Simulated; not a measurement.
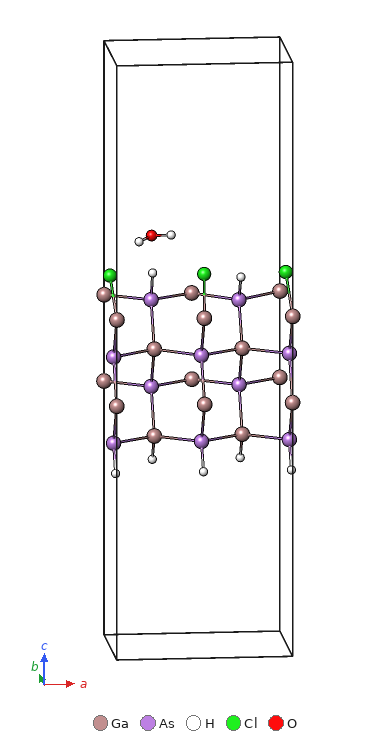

Ball-and-stick drawing of the structure, looking from the side at a slight tilt. The edges of the simulation cell are marked.

Ga8As8H8Cl2O, a = 8.03 Å, b = 5.68 Å, c = 27.56 Å, α = 90.00°, β = 90.00°, γ = 90.00°.

Run with DFT PBE+D3(BJ), scalar-relativistic, plane waves, PAW and these settings: a kinetic-energy cutoff of 420 eV, the zone sampled with 2×3×1 points, Gaussian smearing of 0.05 eV, no spin polarisation.

> Is the electronic structure metallic or gapped?

A semiconductor at this level, with a gap of 1.59 eV on the k-mesh (the true edges may lie between mesh points, so the gap can be somewhat smaller).

It goes back to a structure based on an entry of the Crystallography Open Database, from which, or from its relaxed cell, a slab was cut and an adsorbate added. Earlier steps of the study may have refined or changed the cell and positions. It went into a calculation with the program.

The PBE+D3(BJ) single point behind this (27 atoms in its input) took 13 s of wall time on 4 threads of Intel Xeon 6975P-C (Granite Rapids), with a peak memory of 3.1 GiB. The host was shared, and the program was a development build.
